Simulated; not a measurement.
Si2Mo: several calculations on one system

## 1. A change

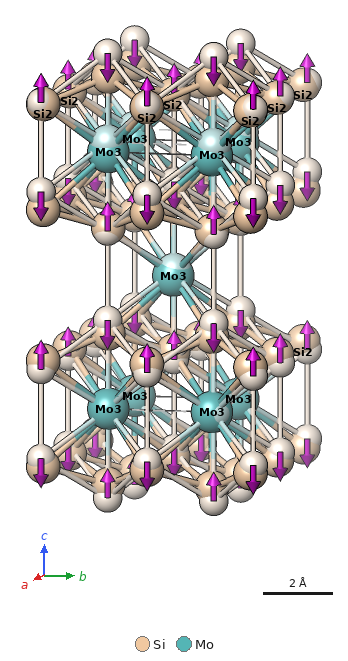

A symmetric starting cell of Si2Mo, drawn pale, and a changed version of it, drawn solid. The purple arrows show how the atoms are displaced (without the part that the change of the cell carries along), magnified 3 times. Besides, the cell is strained by −3.8 % along c and −2.3 % across it (volume −8.2 %). Style: ball-and-stick. Shown: the conventional cell (2 times the calculation's cell), slightly off an axis. Lengths and directions refer to the drawn axes.

The calculation used DFT PBEsol, scalar-relativistic, plane waves, PAW. Set-up: plane-wave cutoff 420 eV; k-point mesh 18 × 18 × 18; occupations gaussian; smearing width 0.1 eV; no spin polarisation.

> Describe the displacements and the computed response.

The Si atoms are displaced by 0.29 Å relative to the cell. No relaxation follows. The starting cell wasn't computed here and needn't be at equilibrium, so the pressure needn't be due to the change alone. The pressure is 35.6 GPa (not all of it need come from the change, since the unchanged cell can be under pressure at this level too). The principal stresses (compression positive) are 62.8 GPa along c and 22.0 GPa across it. The largest forces, 6.6 eV/Å, act on 2 Si atoms of the calculation's cell. The forces point straight back along the displacements (cosine −1.00). Among the bonded contacts that change: Si–Si 2.626 → 3.114 Å, Mo–Si 2.616 → 2.223 to 2.704 Å, Si–Si 2.612 → 2.308 Å. The space group stays I4/mmm (No. 139).

## 2. A change

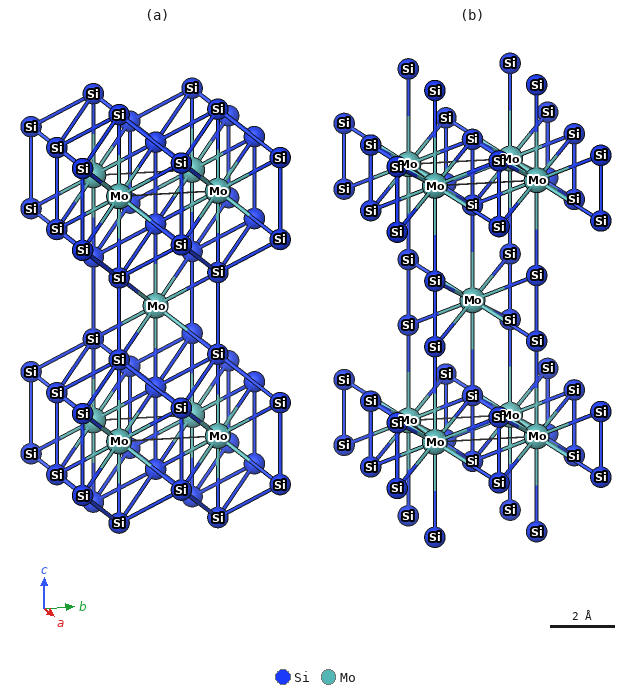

Left: a symmetric starting cell of Si2Mo. Right: the same structure after one change, at the same scale. Style: ball-and-stick. Shown: the conventional cell (2 times the calculation's cell), from a free direction. Lengths and directions refer to the drawn axes.

Method: DFT PBEsol, scalar-relativistic, plane waves, PAW. (plane-wave cutoff 420 eV; k-point mesh 18 × 18 × 18; occupations gaussian; smearing width 0.1 eV; no spin polarisation)

Question: Which change leads from the left to the right?

Answer: The cell is strained by +4.5 % along c and +3.0 % across it (volume +11.0 %) and the Si atoms are displaced by 0.32 Å relative to the cell. No relaxation follows. The starting cell wasn't computed here and needn't be at equilibrium, so the pressure needn't be due to the change alone.

Question: How do the computed properties respond?

Answer: The pressure is 0.1 GPa (not all of it need come from the change, since the unchanged cell can be under pressure at this level too). The principal stresses (compression positive) are 19.6 GPa along c and −9.6 GPa across it. The largest forces, 7.1 eV/Å, act on 2 Si atoms of the calculation's cell. The forces point straight back along the displacements (cosine −1.00). Among the bonded contacts that change: Si–Si 2.626 → 2.104 Å, Si–Si 2.612 → 3.074 Å, Mo–Si 2.616 → 2.558 to 3.056 Å. The space group stays I4/mmm (No. 139).

## 3. Distortion

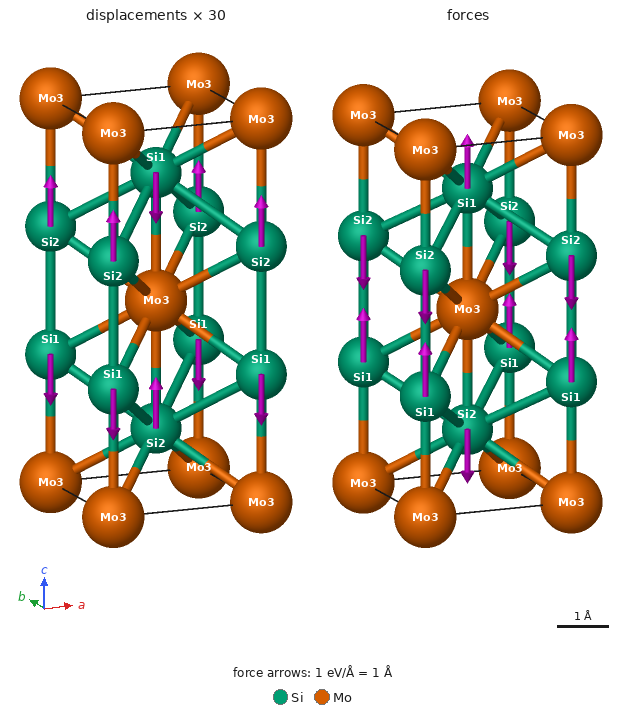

Left: a symmetric starting cell of Si₂Mo, with purple arrows for the displacements applied to it (without the part that the change of the cell carries along). Right: the displaced structure with the computed forces. Besides, the cell is strained by −4.2 % along c and −1.2 % across it (volume −6.6 %). Style: ball-and-stick. Shown: the conventional cell (2 times the calculation's cell), slightly off an axis. Lengths and directions refer to the drawn axes.

The calculation used an electronic-structure code, DFT PBEsol, scalar-relativistic, plane waves, PAW. Set-up: plane-wave cutoff 420 eV; k-point mesh 18 × 18 × 18; occupations gaussian; smearing width 0.1 eV; no spin polarisation.

**How do the forces relate to the distortion?**

The Si atoms are displaced by 0.04 Å relative to the cell: Si1 0.04 Å along −c. No relaxation follows. The starting cell wasn't computed here and needn't be at equilibrium, so the pressure needn't be due to the change alone. The pressure is 15.0 GPa (not all of it need come from the change, since the unchanged cell can be under pressure at this level too). The principal stresses (compression positive) are 26.3 GPa along c and 9.3 GPa across it. The largest forces, 1.1 eV/Å, act on Si1 and Si2; on Si1 it points along +c. The forces point straight back along the displacements (cosine −1.00). Among the bonded contacts that change: Mo–Si 2.616 → 2.471 to 2.581 Å, Si–Si 2.612 → 2.527 Å, Si–Si 2.626 → 2.584 Å. The space group stays I4/mmm (No. 139).

Time and hardware: 3 timed runs behind this (PBEsol single point; inputs of 3 atoms) took 13 to 17 s of wall time each, on one thread (processor not recorded). The program was a development build.
